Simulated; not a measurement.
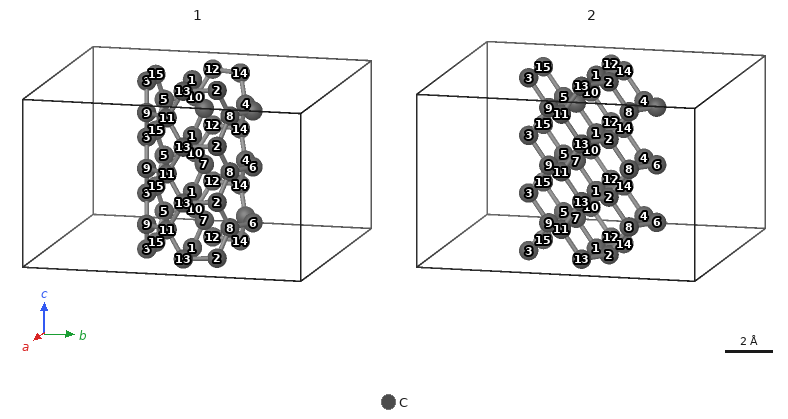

Two geometries of a wire of composition C, drawn at one scale. One is the start of a relaxation, the other its converged end. Style: ball-and-stick. Shown: the 3 repeat of the cell, with the vacuum cut short (origin shifted), slightly off an axis.

These are results of an electronic-structure code, DFT PBE, scalar-relativistic, plane waves, PAW, not measurements. Settings: plane-wave cutoff 420 eV; k-point mesh 1 × 1 × 13; occupations gaussian; smearing width 0.05 eV; collinear spin; cell relaxed at fixed a, b, alpha, beta, gamma; force threshold 0.02 eV/Å; at most 45 steps.

> Which one is relaxed?

Structure 1 is the relaxed one. Case: wire along [1 1 0], 15 atoms a period. The energy falls by 9.432 eV per cell of the calculation in 23 accepted moves (29 points after the start). Largest force component: 5.9 eV/Å at the start, 0.0061 eV/Å at the end. The line search rejected the trial steps at points 5, 11, 18, 20 of the run, counted from 0. At 2 points the geometry stayed and the basis and grid were re-selected for the new cell (energy shift of 10.4 meV per cell of the calculation at most each time). The largest move relative to the structure's centre is that of C7, 0.98 Å. Along the periodic axis the drawn cell goes c 7.576 → 7.353 Å (−2.9 %). Among the contacts that change: C5–C7 1.546 → 2.646 Å, C1–C14 1.546 → 2.568 Å, C3–C15 2.525 → 1.538 Å, C1–C15 2.961 → 1.981 Å. New near contacts form: C3–C15 (2.53 → 1.54 Å). Near contacts open: C1–C14 (1.55 → 2.57 Å), C1–C2 (1.55 → 2.57 Å), C5–C7 (1.55 → 2.65 Å), C7–C9 (1.55 → 2.65 Å). Bond angles that change, for instance: C7–C1–C7 109.5° → 133.2°, C4–C6–C8 109.5° → 126.3°, C6–C4–C14 109.5° → 122.3°. The program noted that the starting moments weren't kept. The run may lie on a higher electronic state than the lowest, so the end point isn't shown to be the ground-state structure.

Run time: the PBE cell relaxation behind this (15 atoms in its input) took 8.6 min of wall time on 4 threads of Intel Xeon Platinum 8375C (Ice Lake), with a peak memory of 1.4 GiB. The command was `dft run input.yaml --threads 4 --pin off --max-ram 11264MiB --backend cpu --events-out ev --progress --plain --runs-dir out`. The host was shared with other jobs. The program was a development build.
